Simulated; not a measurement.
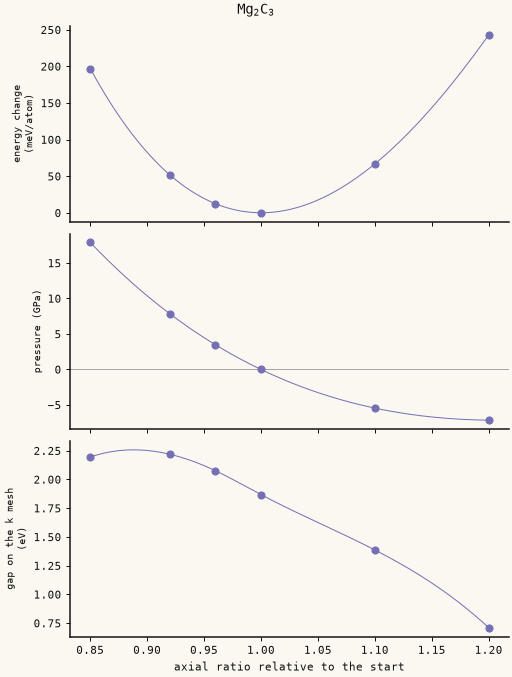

**Figure.** Energy change, pressure and gap on the k mesh against relative axial ratio for Mg₂C₃, space group C2/m (No. 12).

The energy change is 197 meV/atom at relative axial ratio 0.85 and 243 meV/atom at 1.20; the lowest computed point is at relative axial ratio 1.00 (0 meV/atom). The pressure falls from 17.9 GPa at relative axial ratio 0.85 to −7.2 GPa at 1.20, and changes sign near 1.00. The gap on the k mesh stays open and runs from 2.194 eV at relative axial ratio 0.85 to 0.710 eV at 1.20, with its largest value, 2.218 eV, at 0.92.

How it was computed, with an electronic-structure code: deformation of a crystal at fixed volume, lengths along the axis scaled against those across it, fractional coordinates fixed, by plane-wave density functional theory with PAW datasets, free energies less that of the undisturbed cell, pressure positive in compression; scalar-relativistic. Level: r2SCAN, no spin polarisation.

- wave cutoff: 500 eV
- k mesh: 10×10×6
- occupations: Gaussian
- smearing width: 0.05 eV
- k shift: (0, 0, 0) (mesh steps)
- start: relaxed
- path: axial
- axis direction: (0, 0, 1) (Cartesian unit vector)

Structure:
```
CELL_PARAMETERS angstrom
2.38702 -2.33941 -0.00634
2.38702 2.33941 -0.00634
-1.22536 0.00000 4.85842
ATOMIC_POSITIONS crystal
Mg 0.80824 0.80824 0.19843
Mg 0.19176 0.19176 0.80157
C 0.30417 0.30417 0.26146
C 0.69583 0.69583 0.73854
C 0.50000 0.50000 0.50000
```

Keep in mind: the atomic fractions, and in a volume scan the shape, are frozen while scaling, which makes layered, chain and framework solids too stiff.

Cost: 6 of the runs behind this (r2SCAN single point; inputs of 5 atoms) needed 17 to 22 s of wall time each (median 19 s), on one thread of Arm Neoverse V2. Launch command: `dft run input.yaml --threads 1 --pin off --max-ram 2560MiB --backend cpu --events-out ev --progress --plain --runs-dir out`. The hosts were shared, and the program was a development build.
